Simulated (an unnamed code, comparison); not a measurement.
System: BaY₂ZnO₅, space group Pnma (No. 62).

Computed with the unnamed code: density functional and related methods for the ideal system with static nuclei, beside a published experiment.

The measurement: x-ray powder Rietveld refinement; solid-state synthesised powder.

Settings: LDA: 420 eV, k mesh 2×4×4, own relaxed cell; PBE: 420 eV, k mesh 2×4×4, own relaxed cell; PBE+D3(BJ): 420 eV, k mesh 2×4×4, own relaxed cell; PBEsol: 420 eV, k mesh 2×4×4, own relaxed cell; r2SCAN: 500 eV, k mesh 2×4×4, own relaxed cell.

What does the calculation give for the lattice constant a (Pnma, standard setting) by several levels of theory beside the measured value? The cases: LDA; PBE; PBE+D3(BJ); PBEsol; r2SCAN.

The measured value is 12.33678 ± 0.00012 Å. Nearest: r2SCAN. From nearest to farthest: r2SCAN 12.33 (−0.1 %); PBE+D3(BJ) 12.32 (−0.1 %); PBE 12.41 (+0.6 %); PBEsol 12.24 (−0.7 %); LDA 12.13 (−1.7 %) (values in Å). The measurement lies within the span of the levels: LDA falls short and PBE overshoots, the usual pattern of over- and underbinding.

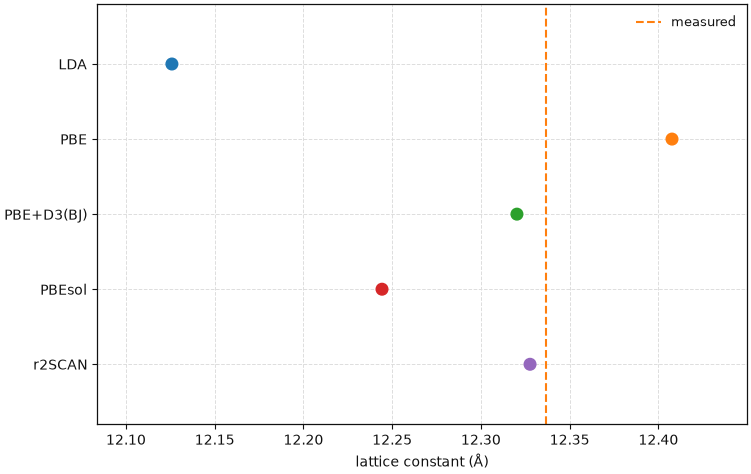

Keep in mind: about the measurement and the calculation: same quantity; the paper's b in Pbnm is a in Pnma, measured presumably at room temperature against static nuclei.

Notes kept with the whole set of runs made for this paper; some concern runs or levels that aren't shown here:
- Cells, moduli and phonons were computed without spin-orbit coupling.

Wall times with 36 atoms in the input, where recorded: PBE single point, 20 s; PBE cell relaxation, 4 min; PBE+D3(BJ) cell relaxation, 4 min; PBEsol cell relaxation, 4.1 min; LDA cell relaxation, 4.7 min; r2SCAN cell relaxation, 6.1 min. They ran on 8 threads of Arm Neoverse V2. This isn't a like-for-like benchmark. The hosts were shared, and the unnamed code was a development build.
